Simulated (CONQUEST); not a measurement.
# A series of single points on BePd

System: BePd (Pm-3m, 2 atoms in the cell).
Method: Kohn-Sham DFT of a periodic cell, PBEsol, PseudoDojo NC PBEsol, no spin polarisation (CONQUEST 1.3).

The 7 runs differ only in the geometry, by an even scaling of the cell at fixed fractional positions. The structure derives from an entry of the Crystallography Open Database.

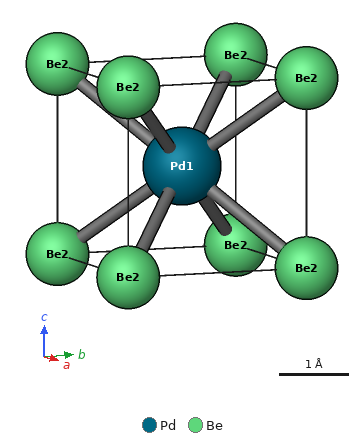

Figure 1. The structure of run 4 (ball-and-stick view of the cell of the calculation, seen slightly off an axis; atoms are numbered from 1 in the order of the input). An atom can appear more than once, as a periodic image.

**Input of run 4**
```
IO.Title BePd
IO.Coordinates coords.dat
IO.FractionalAtomicCoords T
IO.Iprint 2
IO.Iprint_init 1
General.NumberOfSpecies 2
General.PseudopotentialType hamann
AtomMove.TypeOfRun static
AtomMove.FullStress T
Grid.PointsAlongX 32
Grid.PointsAlongY 32
Grid.PointsAlongZ 32
DM.SolutionMethod diagon
Diag.MPMesh T
Diag.GammaCentred T
Diag.MPMeshX 9
Diag.MPMeshY 9
Diag.MPMeshZ 9
Diag.kT 0.00183747
minE.SCTolerance 1e-6
SC.MaxIters 100
IO.AtomChargeOutput T
%block ChemicalSpeciesLabel
1 106.420 Pd
2 9.010 Be
%endblock
```

Command:
```bash
OMP_NUM_THREADS=1 Conquest
```

Lattice vectors (Å) and fractional positions of run 4:
```
   2.813000    0.000000    0.000000
   0.000000    2.813000    0.000000
   0.000000    0.000000    2.813000
Pd  0.500000  0.500000  0.500000
Be  0.000000  0.000000  0.000000
```

Run 3 has the same physical settings and fractional positions; its lattice vectors (Å) are:
```
   2.794120    0.000000    0.000000
   0.000000    2.794120    0.000000
   0.000000    0.000000    2.794120
```

**Results, with one run withheld**

```tsv
run	volume per atom (Å³)	free energy per atom, from the lowest run given (meV)	pressure (GPa)
1	10.462	19.07	12.66
2	10.684	6.09	5.93
3	10.907	?	?
4	11.130	0.00	−2.22
5	11.352	5.83	−5.64
6	11.575	15.18	−8.60
7	11.797	29.50	−11.96
```

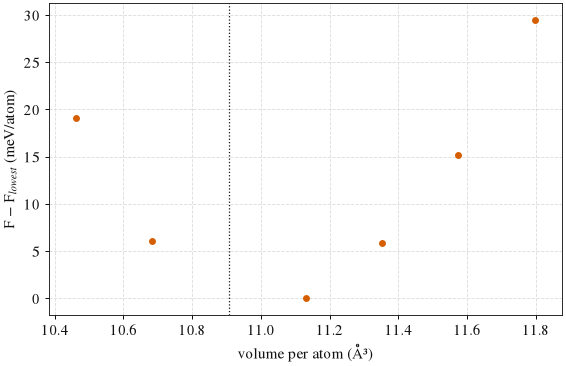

Figure 2. Free energy per atom of the runs given; the dotted line marks run 3.

Fit the runs given and predict run 3.

A cubic polynomial in V^(−2/3) (the Birch–Murnaghan form), fitted to the 6 runs given, misses them by at most 0.34 meV per atom. With x = V^(−2/3) − 0.20036 Å⁻², it reads F = 0.41638 − 1246.6 x + 3.7493e+05 x² + 1.746e+06 x³ (meV per atom). At run 3 it gives 0.06 meV per atom, and the run itself gives 0.89. The slope of the fit gives a pressure −dF/dV of 2.04 GPa there, and the run prints 2.36 GPa. The two needn't agree exactly: the fit is approximate, and the printed stress carries an error of its own. The fit has its minimum at 11.014 Å³ per atom, where V d²F/dV² gives 202 GPa: the bulk modulus at this level, since symmetry fixes the shape and the positions.

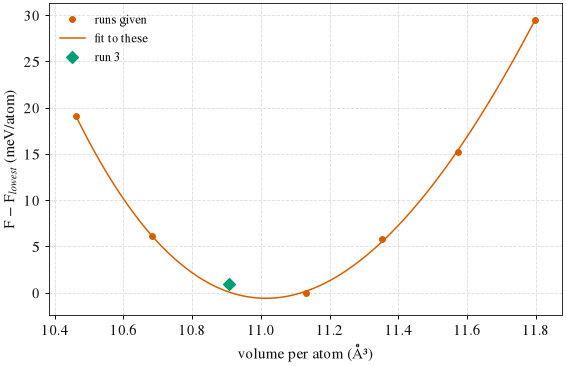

Figure 3. The fit and the withheld run.

**Some lines of the output (run 3)**
```
[...]
          DFT Total Energy                 :      -149.271789377459243 Ha
          Free Energy (E-TS)               :      -149.318424598949179 Ha
          DFT Total Energy                 :      -149.318046172680511 Ha
          Free Energy (E-TS)               :      -149.318348288358607 Ha
          DFT Total Energy                 :      -149.318002754305269 Ha
          Free Energy (E-TS)               :      -149.318323491587051 Ha
          DFT Total Energy                 :      -149.318062693011086 Ha
          Free Energy (E-TS)               :      -149.318323252996976 Ha
          DFT Total Energy                 :      -149.318062886561762 Ha
          Free Energy (E-TS)               :      -149.318323352898574 Ha
          DFT Total Energy                 :      -149.318063049805630 Ha
      | Free Energy as E-TS      =      -149.318323352898574 Ha
      |* DFT total energy        =      -149.318063049805630 Ha
    force: Average pressure:      2.35840945 GPa
```

Notes: With a small basis of atomic orbitals these values can differ much from converged plane-wave results.

Run times: 7 timed runs behind this (PBEsol equation of state) took 41 to 49 s of wall time each (median 43 s), on one thread of AMD EPYC 9R45 (Zen 5). The hosts were shared, so the times are rough.
